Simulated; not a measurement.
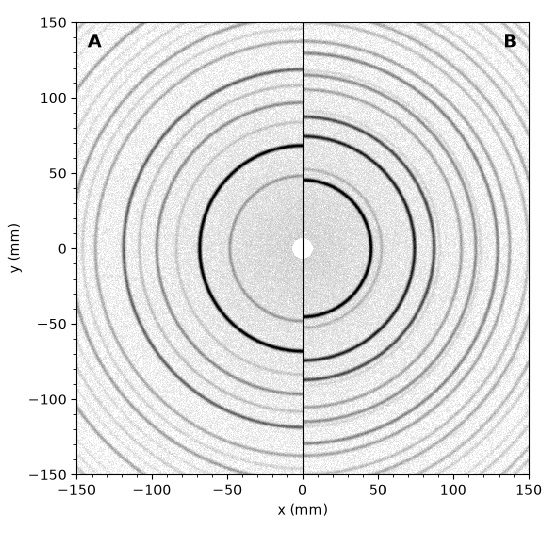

Simulated X-ray powder rings on a flat area detector normal to the beam: λ = 0.1665 Å, sample-to-detector distance 880 mm, axes in mm from the beam centre, for a fine-grained powder without texture. Kinematic intensities with B = 0.8 Å² for all atoms, without absorption; brightness goes as intensity to the power 0.5, clipped at the top, with counting noise. Reflections closer than the ring width show as one ring. The left and right halves show two different samples, each scaled to its strongest ring.

Structure 1:
```
CELL_PARAMETERS angstrom
5.59000 0.00000 0.00000
0.00000 5.59000 0.00000
0.00000 0.00000 5.59000
ATOMIC_POSITIONS crystal
Mn 0.00000 0.00000 0.00000
S 0.25000 0.25000 0.25000
Mn 0.00000 0.50000 0.50000
S 0.25000 0.75000 0.75000
Mn 0.50000 0.00000 0.50000
S 0.75000 0.25000 0.75000
Mn 0.50000 0.50000 0.00000
S 0.75000 0.75000 0.25000
```

Structure 2:
```xyz
2
Lattice="3.0440 0.0000 0.0000 0.0000 3.0440 0.0000 0.0000 0.0000 3.0440" Properties=species:S:1:pos:R:3 pbc="T T T"
Rh    1.5220    1.5220    1.5220
Mn    0.0000    0.0000    0.0000
```

All cells are input geometries of electronic-structure calculations (not necessarily at equilibrium).

**Which structure gives which half?**

Half A is structure 2 (MnRh): 100 at 48.2 mm (d = 3.04 Å), 110 at 68.2 mm (d = 2.15 Å), 111 at 83.7 mm (d = 1.757 Å), 200 at 96.7 mm (d = 1.522 Å).
Half B is structure 1 (MnS): 111 at 45.4 mm (d = 3.23 Å), 200 at 52.5 mm (d = 2.79 Å), 220 at 74.3 mm (d = 1.976 Å), 311 at 87.3 mm (d = 1.685 Å).

Of two timed runs behind this (inputs of 2 to 4 atoms), the shorter took 1.6 s of wall time and the longer 6.8 s, on 2 threads (processor not recorded). The program was a development build.
